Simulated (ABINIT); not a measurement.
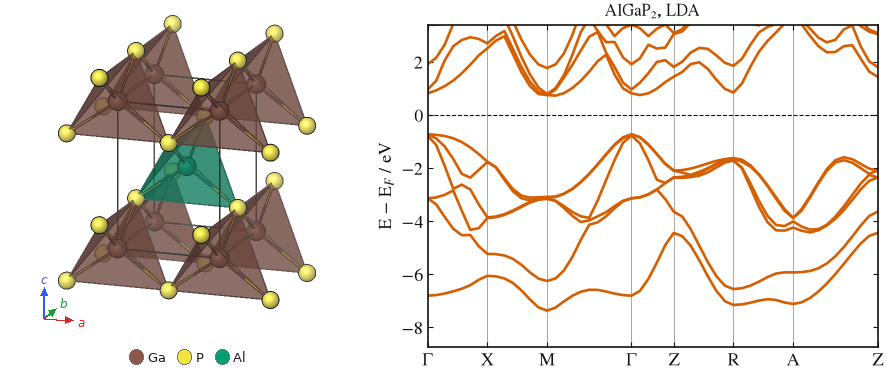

Band structure, beside the structure. Energies are counted from the Fermi level. The path runs straight from each named point to the next.

The ABINIT input:

```
ndtset 2

pp_dirpath "./"
pseudos "Ga.LDA_PW-JTH.xml, P.LDA_PW-JTH.xml, Al.LDA_PW-JTH.xml"

acell 7.3047218594 7.3047218594 10.3096046043
rprim
     1.0000000000     0.0000000000     0.0000000000
     0.0000000000     1.0000000000     0.0000000000
     0.0000000000     0.0000000000     1.0000000000
ntypat 3
znucl 31 15 13
natom 4
typat 1 2 2 3
xred
     0.0000000000     0.0000000000     0.0000000000
     0.5000000000     0.0000000000     0.7496088000
     0.0000000000     0.5000000000     0.2503912000
     0.5000000000     0.5000000000     0.5000000000

ecut 20.0
pawecutdg 40.0

ixc 7

occopt 3
tsmear 0.05 eV

nstep 100

iomode 3
prtwf 0
prteig 0
prtebands 0
enunit 1
prtden1 1

kptopt1 1
ngkpt1 7 7 5
nshiftk1 1
shiftk1 0.0 0.0 0.0
nband1 17
tolvrs1 1.0e-9

iscf2 -2
getden2 1
nband2 23
nbdbuf2 4
tolwfr2 1.0e-11
kptopt2 -7
ndivsm2 5
prteig2 1
kptbounds2
     0.0000000000     0.0000000000     0.0000000000
     0.0000000000     0.5000000000     0.0000000000
     0.5000000000     0.5000000000     0.0000000000
     0.0000000000     0.0000000000     0.0000000000
     0.0000000000     0.0000000000     0.5000000000
     0.0000000000     0.5000000000     0.5000000000
     0.5000000000     0.5000000000     0.5000000000
     0.0000000000     0.0000000000     0.5000000000
```

System: AlGaP$_{2}$, space group P-4m2 (No. 115), 4 atoms in the cell.

Computed with ABINIT: LDA, JTH PAW LDA v2.0, no spin polarisation, no spin-orbit coupling, 7×7×5 k mesh, 544 eV cutoff, Fermi-Dirac smearing of 0.05 eV.

**Metal, semiconductor or insulator, and what is the gap?**

The material is gapped. The gap along this path is 1.46 eV and indirect, from the valence-band top at Γ to the conduction-band bottom between M and Γ; the smallest direct gap is 1.55 eV, at Γ. At M the lowest conduction band lies only 0.02 eV higher.

**What are the direct gaps at Z, M and X?**

The direct gaps are 3.54 eV at Z, 3.84 eV at M and 4.27 eV at X.

LDA, GGA and most meta-GGA functionals understate gaps. The cell comes from a database of computed structures, and whether it is the stable form of this composition wasn't checked.

The LDA band structure behind this (4 atoms in its input) needed 64 s of wall time on one thread of Arm Neoverse V2. Launch command: `abinit run.abi > log 2>&1`. The host was shared, so the time is rough.
